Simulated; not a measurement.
# Run report: CsHgF3, band-structure calculation

System: CsHgF3 (P4/mmm, 5 atoms in the cell).
Method: DFT, PBE, plane waves, PAW, no spin polarisation.

The structure derives from an entry of the Crystallography Open Database. The geometry comes from this level: r2SCAN (a point of a series of strains). It belongs to a series of runs on one base structure; here: epitaxial_xy strain +5.0%. Figures and captions count atoms from 1; the log counts them from 0 in places.

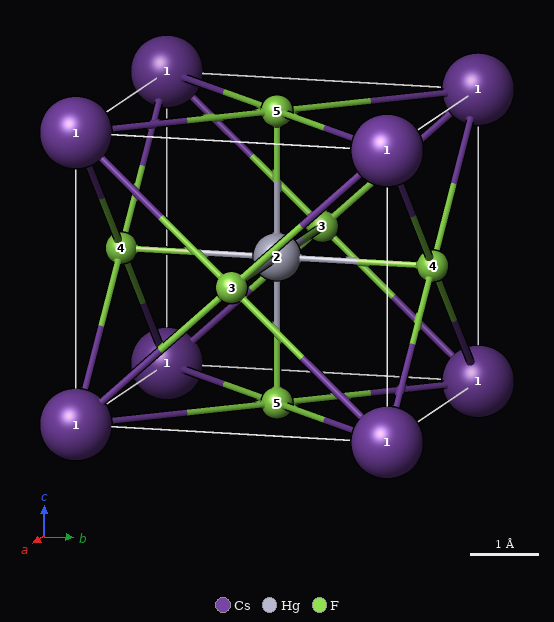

*The structure as given in the input (ball-and-stick view of the cell of the calculation, seen slightly off an axis; atoms are numbered from 1 in the order of the input). An atom can appear more than once, as a periodic image.*

## Results in brief

```csv
quantity,value
outcome,converged
space group (tolerance 0.01 Å),P4/mmm (123)
electrons treated,50
free energy,−21910.8330 eV
Fermi energy,5.063 eV
band gap,0.50 eV
pressure,0.10 GPa
largest force (length of the vector),under 0.001 eV/Å
hardware,"4 threads of Arm Neoverse V2, 24 GiB of memory available, shared host"
wall time,2.5 s (CPU time 9 s)
peak memory,0.46 GiB
```

## Remarks

Spin–orbit coupling is left out, which matters for Hg.

## The input
```yaml
crystal:
  lattice:
    - [4.8146386918, 0.0, 0.0]
    - [0.0, 4.8146386918, 0.0]
    - [0.0, 0.0, 4.4211745452]
  atoms:
    - { symbol: Cs, position: [0.0, 0.0, 0.0] }
    - { symbol: Hg, position: [0.5, 0.5, 0.5] }
    - { symbol: F, position: [0.0, 0.5, 0.5] }
    - { symbol: F, position: [0.5, 0.0, 0.5] }
    - { symbol: F, position: [0.5, 0.5, 0.0] }
kpoints:
  mp_grid: { grid: [6, 6, 6] }
  band_path:
    path: [[0.0, 0.0, 0.0], [0.0, 0.5, 0.0], [0.5, 0.5, 0.0], [0.5, 0.5, 0.5]]
    npoints: 1
hamiltonian:
  xc: pbe
scf:
  occupations: { method: fermi_dirac, width: 0.02 }
  n_extra_bands: 5
output:
  forces: true
  stress: true
  eigenvalues: true
  write_density: true
  write_potential: true
  elf: true
  volumetric_format: npy
```

Command:
```bash
dft run input.yaml --threads 4 --pin off --max-ram 4608MiB --backend cpu --events-out ev --progress --plain --runs-dir out
```

## What the program printed
```
scf.n_extra_bands = 5 over 25 filled bands (N_el = 50.0): the run solves 30 bands
Engine: dft, aarch64-unknown-linux-gnu
Pseudopotentials: kind: paw
Pseudopotential: Cs, paw, valence charge 9, recommended cutoff 420 eV (normal), Cs.paw
Pseudopotential: Hg, paw, valence charge 20, recommended cutoff 420 eV (normal), Hg.paw
Pseudopotential: F, paw, valence charge 7, recommended cutoff 420 eV (normal), F.paw
Functional definition: PBE
  parameter kappa = 0.804
  parameter beta = 0.06672455060314922
  exchange = pbe_x(kappa = kappa, mu = beta*pi^2/3)
  correlation = pbe_c(beta = beta)
Crystal: 5 atoms, lattice volume = 102.486 Å³
Basis set: ecut = 420 eV, 1995 PW (Γ), exchange–correlation on 72×72×60 points (8 copies of the dense FFT grid, shifted against one another)
Bands: 30, of which v1, the nominal top of the filled ones, is band 25 counted from 1 (24 counted from 0)
Symmetry: 16 space group operations
Space group: P4/mmm (ITA 123), of the structure as read, at distance tolerance 4.7e-5 Å
k-points: 40 of 216
Non-local potential: Cs, projectors of the file, l = 0: 3, l = 1: 2, l = 2: 2, l = 3: 2
Non-local potential: Hg, projectors of the file, l = 0: 3, l = 1: 2, l = 2: 2, l = 3: 1
Non-local potential: F, projectors of the file, l = 0: 2, l = 1: 2, l = 2: 1
PAW form: soft (Blöchl's): semilocal exchange-correlation on the pseudo side does not see the compensation charge
PAW one-centre angular grid: Cs, 194 points (default); XC on 64 Gauss nodes
PAW one-centre angular grid: Hg, 590 points (default); XC on 64 Gauss nodes
PAW one-centre angular grid: F, 110 points (default); XC on 64 Gauss nodes
Initial density: superposition of atomic densities (neutral atoms: chi_scale 0, normalization atom), corrected by the library's trained network
Initial wavefunctions: pseudopotential atomic-orbital guess
Functional: x = pbe(κ = 0.804, μ = 0.2195149727645171), c = pbe(β = 0.06672455060314922)
SCF iter   1: F=—  HF=-21910.830629 eV  |F-HF|=—  |Δ(HF+E_count)|=         —  Δρ=8.32e-4  dr2=4.71e-4  ethr=1.77e-3  ⟨swp⟩=7.1  Hψ=5256  notcnv=0
preconditioner: auto → Resta (q_TF=auto, 2.421 Å⁻¹)  ε∞=4.0  [insulator: Δε(μ)=0.505 eV  Ē_g=13.723 eV  σ=0.020 eV  W_gap=1.00  n_scr=26 (ndim 8)  ℏωp=23.8 eV  f_vac=0.080  D(μ)=0.00/eV (n_scr^D=0)  ε∞_Penn≈4.0]
SCF iter   2: F=—  HF=-21910.832956 eV  |F-HF|=—  |Δ(HF+E_count)|=   2.33e-3  Δρ=5.92e-4  dr2=1.60e-4  ethr=9.42e-7  ⟨swp⟩=2.9  Hψ=2962  notcnv=0  defer=8
SCF iter   3: F=—  HF=-21910.833015 eV  |F-HF|=—  |Δ(HF+E_count)|=   5.81e-5  Δρ=2.38e-4  dr2=2.38e-5  ethr=3.19e-7  ⟨swp⟩=2.0  Hψ=1985  notcnv=0  defer=10
SCF iter   4: F=—  HF=-21910.833043 eV  |F-HF|=—  |Δ(HF+E_count)|=   2.82e-5  Δρ=8.44e-5  dr2=5.53e-6  ethr=4.75e-8  ⟨swp⟩=2.0  Hψ=1998  notcnv=0  defer=10
SCF iter   5: F=—  HF=-21910.833043 eV  |F-HF|=—  |Δ(HF+E_count)|=   1.40e-7  Δρ=1.24e-5  dr2=1.37e-7  ethr=1.11e-8  ⟨swp⟩=2.0  Hψ=1998  notcnv=0  defer=10
SCF iter   6: F=—  HF=-21910.833043 eV  |F-HF|=—  |Δ(HF+E_count)|=   1.26e-7  Δρ=1.24e-5  dr2=1.11e-7  ethr=2.00e-10  ⟨swp⟩=11.1  Hψ=7906  notcnv=0
SCF iter   7: F=-21910.833043 eV  HF=-21910.833043 eV  |F-HF|=2.06e-9  |Δ(HF+E_count)|=   2.11e-8  Δρ=2.06e-6  dr2=3.61e-9  ethr=2.00e-10  ⟨swp⟩=7.8  Hψ=6735  notcnv=0
SCF 1 converged in 7 iterations: F = -21910.833043 eV  dr2 = 3.61e-9
  greatest PAW one-centre occupation: 1.000 electrons in one spin orbital (limit 2), on the Hg atom at site 1 (counted from 0), in its partial waves of l = 1
```

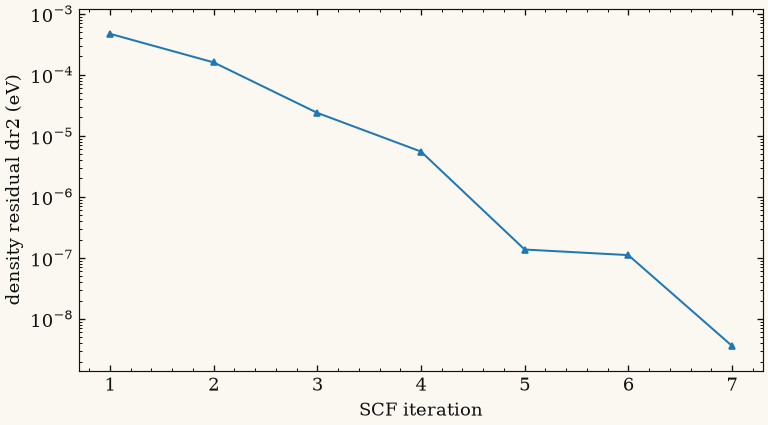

*Convergence of the self-consistent field: density residual dr2 against the SCF iteration.*

The residual falls at every step.

```
NSCF: frozen V_eff on 4 k-points
SCF converged after 7 iterations
Free energy (F): -21910.833043 eV
Harris-Foulkes:  -21910.833043 eV  (|F-HF|=2.06e-9)
Internal energy: -21910.833043 eV  (E = F + TS)
E sigma→0 (E₀):  -21910.833043 eV
Entropy (-TS):   -0.000000 eV (-0.000 meV/atom)
Fermi energy:    5.062622 eV
--- Per-component energies (eV) ---
  E_band       = -639.107440
  E_kinetic    = 1360.765610
  E_local      = -5928.254733  (includes V_loc(G=0)·N_el)
  E_nonlocal   = 327.301878
  E_hartree    = 2475.947446
  E_xc         = -632.155415
  E_vxc        = -692.804978  (∫ρ·V_xc dr)
  E_paw        = -15612.223696  (= ΣΔE_a)
  E_vpaw       = -658.019455  (= ΣTr[D̂ρ^β])
  E_aug_tail   = 0.007010  (compensation charges beyond the density's cutoff)
  E_ewald      = -3902.221142
  E_smearing   = -0.000000  (= −TS)
  E_closure    = 0.000000  (closes the sum)
  Σ components = -21910.833043   (vs F -21910.833043, Δ=0.00e0)
--- Forces (eV/Å), atoms counted from 1 ---
  atom   1  Cs     0.00000000     0.00000000     0.00000000
  atom   2  Hg     0.00000000    -0.00000000    -0.00000000
  atom   3  F      0.00000000     0.00000000     0.00000000
  atom   4  F      0.00000000    -0.00000000    -0.00000000
  atom   5  F      0.00000000    -0.00000000    -0.00000000
  max |Σ_I F_I| component: 2.24e-28 eV/Å
--- Stress (GPa, compression-positive) ---
       -1.291808       0.000000       0.000000
        0.000000      -1.291808       0.000000
        0.000000       0.000000       2.883803
  P = ⅓ Tr σ = 0.1001 GPa (1.001 kbar)
--- Band table (eV; the first three rows and the last of 40) ---
  k-point 0: bands = ["-107.6055", "-56.1641", "-56.1237", "-56.1237", "-16.8679", "-15.9188", "-15.7866", "-14.2250", "-1.2204", "-1.2204", "-1.0487", "0.3304", "0.3304", "0.3833", "0.7121", "0.7349", "0.8234", "1.6216", "1.6216", "2.3872", "2.3872", "2.9308", "3.0365", "3.0365", "3.0549", "5.3124", "11.3956", "11.7026", "12.5236", "13.7406"]
  k-point 1: bands = ["-107.6055", "-56.1641", "-56.1237", "-56.1237", "-16.8366", "-15.9124", "-15.7858", "-14.2314", "-1.2005", "-1.2005", "-1.1420", "-0.5354", "0.2223", "0.2223", "0.3851", "0.7131", "1.6948", "1.6948", "1.8903", "2.4682", "2.4682", "2.8898", "2.9069", "2.9885", "2.9885", "5.9611", "11.7350", "11.8940", "12.6628", "13.7634"]
  k-point 2: bands = ["-107.6055", "-56.1643", "-56.1237", "-56.1237", "-16.7725", "-15.9003", "-15.7843", "-14.2445", "-1.6629", "-1.1668", "-1.1652", "-1.1652", "0.0664", "0.0664", "0.3888", "0.7150", "1.7482", "1.7482", "2.4451", "2.6663", "2.6663", "2.6844", "2.8094", "2.8956", "2.8956", "7.3768", "11.6130", "12.3096", "13.2713", "13.2713"]
  k-point 39: bands = ["-107.6055", "-56.1644", "-56.1237", "-56.1237", "-16.7317", "-15.7939", "-15.7939", "-14.2365", "-1.9842", "-1.6496", "-1.5817", "-1.5817", "-0.7941", "-0.4123", "0.0487", "0.0487", "0.3108", "2.7802", "2.7802", "3.1554", "3.2461", "3.2461", "3.3105", "4.4204", "4.8104", "9.9729", "10.8853", "10.8853", "11.0114", "15.2520"]
```

## File bands.tsv
```
# k_distance	band_0	band_1	band_2	band_3	band_4	band_5	band_6	band_7	band_8	band_9	band_10	band_11	band_12	band_13	band_14	band_15	band_16	band_17	band_18	band_19	band_20	band_21	band_22	band_23	band_24	band_25	band_26	band_27	band_28	band_29
# fermi_ev = 5.062622
# lock_threshold_ev = 1e-6
# [0, 0, 0] at k_distance = 0.000000
# [0, 0.5, 0] at k_distance = 0.652508
# [0.5, 0.5, 0] at k_distance = 1.305017
# [0.5, 0.5, 0.5] at k_distance = 2.015596
# levels_relative_to = fermi_ev
# free_energy_ev = -21910.833043
# largest_residual_norms_ev = 8.220e-4 6.241e-4 4.991e-4 5.573e-4 1.986e-4 2.227e-4 1.511e-4 3.582e-4 4.046e-4 2.139e-4 1.893e-4 3.098e-4 3.423e-4 3.702e-4 3.290e-4 4.242e-4 6.568e-4 7.712e-4 6.322e-4 7.128e-4 6.789e-4 6.946e-4 7.356e-4 6.313e-4 7.553e-4 6.317e-4 1.593e-3 1.041e-3 1.434e-3 1.650e-3
0.000000	-112.668149	-61.226691	-61.186285	-61.186285	-21.930494	-20.981443	-20.849181	-19.287598	-6.282994	-6.282994	-6.111306	-4.732225	-4.732225	-4.679372	-4.350476	-4.327761	-4.239200	-3.441057	-3.441057	-2.675373	-2.675373	-2.131775	-2.026101	-2.026101	-2.007689	0.249771	6.332985	6.640000	7.460989	8.677971
0.652508	-112.668149	-61.226687	-61.186347	-61.186278	-21.917443	-20.898441	-20.883173	-19.312534	-6.338305	-6.238436	-6.058964	-5.694569	-4.797879	-4.729259	-4.716749	-4.364958	-4.266782	-3.605761	-3.165156	-2.654862	-2.354214	-2.273138	-2.221703	-1.869556	-1.864476	2.405306	5.888835	6.980032	7.806001	8.672021
1.305017	-112.668149	-61.226689	-61.186352	-61.186352	-21.911259	-20.861685	-20.861685	-19.332905	-6.346859	-6.346859	-5.924258	-5.862107	-5.647272	-5.046925	-4.904578	-4.904578	-4.314291	-3.196288	-2.906695	-2.906695	-2.157020	-1.996225	-1.996225	-1.922933	-0.643827	3.346207	7.354777	7.613241	7.613241	8.548168
2.015596	-112.668148	-61.227016	-61.186334	-61.186334	-21.794312	-20.856529	-20.856529	-19.299078	-7.046775	-6.712172	-6.644327	-6.644327	-5.856736	-5.474877	-5.013941	-5.013941	-4.751812	-2.282451	-2.282451	-1.907232	-1.816515	-1.816515	-1.752114	-0.642230	-0.252191	4.910311	5.822684	5.822684	5.948777	10.189346
```

## File rho_z.tsv
```
# z_ang	rho[e/angstrom^3]
# format = dft-planar-average/11
# lattice	4.814638692	0.000000000	0.000000000
# lattice	0.000000000	4.814638692	0.000000000
# lattice	0.000000000	0.000000000	4.421174545
# sites	5
# site	55	0.000000000	0.000000000	0.000000000
# site	80	2.407319346	2.407319346	2.210587273
# site	9	0.000000000	2.407319346	2.210587273
# site	9	2.407319346	0.000000000	2.210587273
# site	9	2.407319346	2.407319346	0.000000000
0.000000	5.806176e-1
0.147372	5.358366e-1
0.294745	4.345744e-1
0.442117	3.302492e-1
0.589490	2.483887e-1
0.736862	1.878106e-1
0.884235	1.431970e-1
1.031607	1.181231e-1
1.178980	1.189547e-1
1.326352	1.574456e-1
1.473725	2.598941e-1
1.621097	4.514508e-1
1.768470	7.447906e-1
1.915842	1.107416e0
2.063215	1.418924e0
2.210587	1.541400e0
2.357960	1.418924e0
2.505332	1.107416e0
2.652705	7.447906e-1
2.800077	4.514508e-1
2.947450	2.598941e-1
3.094822	1.574456e-1
3.242195	1.189547e-1
3.389567	1.181231e-1
3.536940	1.431970e-1
3.684312	1.878106e-1
3.831685	2.483887e-1
3.979057	3.302492e-1
4.126430	4.345744e-1
4.273802	5.358366e-1
```

## File v_z.tsv
```
# z_ang	v_es[eV]	v_tot[eV]
# format = dft-planar-average/11
# xc	pbe
# density_cutoff_ev	1680
# datasets	Cs=:simpson_from_first_knot:soft	Hg=:simpson_from_first_knot:soft	F=:simpson_from_first_knot:soft
# lattice	4.814638692	0.000000000	0.000000000
# lattice	0.000000000	4.814638692	0.000000000
# lattice	0.000000000	0.000000000	4.421174545
# sites	5
# site	55	0.000000000	0.000000000	0.000000000
# site	80	2.407319346	2.407319346	2.210587273
# site	9	0.000000000	2.407319346	2.210587273
# site	9	2.407319346	0.000000000	2.210587273
# site	9	2.407319346	2.407319346	0.000000000
0.000000	2.382843e0	-7.611575e0
0.147372	2.566936e0	-7.269591e0
0.294745	3.183463e0	-6.245400e0
0.442117	4.146711e0	-4.663146e0
0.589490	5.363336e0	-2.766008e0
0.736862	6.465348e0	-9.815442e-1
0.884235	7.298757e0	2.851888e-1
1.031607	7.980148e0	1.131926e0
1.178980	8.247211e0	1.260129e0
1.326352	7.894473e0	3.758303e-1
1.473725	6.984172e0	-1.329161e0
1.621097	5.144098e0	-4.146611e0
1.768470	2.834511e0	-7.455785e0
1.915842	9.167697e-1	-1.017358e1
2.063215	-3.465028e-1	-1.194595e1
2.210587	-7.430280e-1	-1.257890e1
2.357960	-3.465028e-1	-1.194595e1
2.505332	9.167697e-1	-1.017358e1
2.652705	2.834511e0	-7.455785e0
2.800077	5.144098e0	-4.146611e0
2.947450	6.984172e0	-1.329161e0
3.094822	7.894473e0	3.758303e-1
3.242195	8.247211e0	1.260129e0
3.389567	7.980148e0	1.131926e0
3.536940	7.298757e0	2.851888e-1
3.684312	6.465348e0	-9.815442e-1
3.831685	5.363336e0	-2.766008e0
3.979057	4.146711e0	-4.663146e0
4.126430	3.183463e0	-6.245400e0
4.273802	2.566936e0	-7.269591e0
```

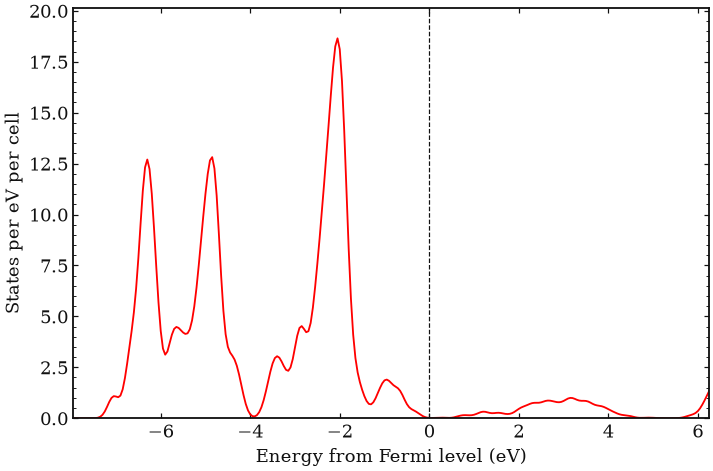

*Density of states (the curve is built from the levels of the k mesh with Gaussians 0.3 eV wide, which also blur the band edges), with energies from the Fermi level.*

Small ripples come from the finite k-point mesh.

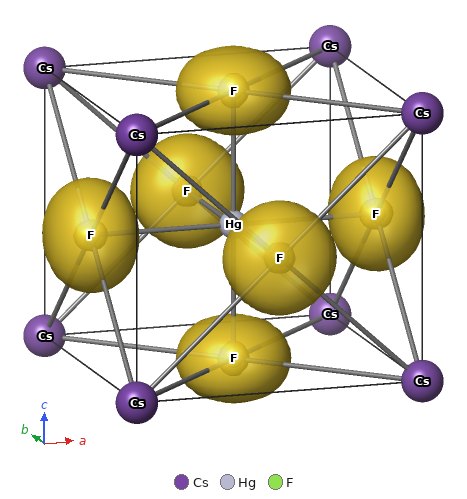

*Isosurface of the ELF at 0.65 (yellow), seen slightly off an axis. Only the valence region is drawn (cores and ρ < 0.01 e/Å³ removed). Sticks mark near contacts. The outline is the cell set on symmetry axes.*

Profiles from the grid: Hg–F (2.21 Å): the ELF is about 0.15 at the midpoint. The fields are those of the smooth PAW valence density.

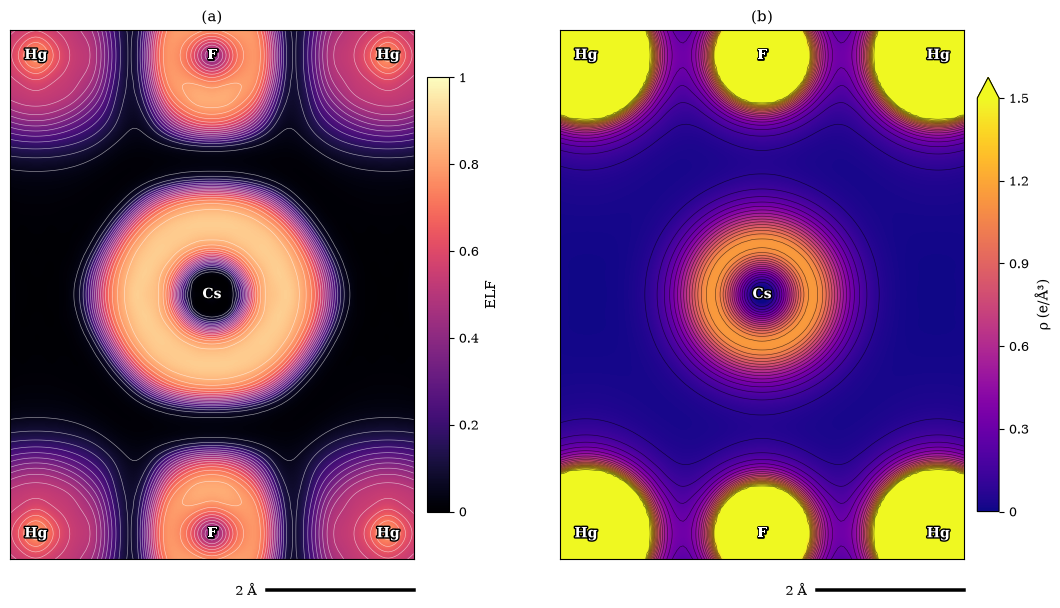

*(a) ELF; (b) valence charge density (pseudo) on the (101̄) plane of the conventional cell.*

The section cuts through Cs, Hg and F sites. Cs–F (3.27 Å): the density is about 0.08 e/Å³ at the midpoint, with its minimum of 0.06 e/Å³ about 1.8 Å from Cs; the ELF is about 0.10 at the midpoint, which marks ionic bonding with no shared pair. Away from the nuclei the density in this plane falls to 0.008 e/Å³ at its lowest. The strong features right at Cs and Hg lie inside the PAW spheres (semicore, d or f shells) and say nothing about bonding.
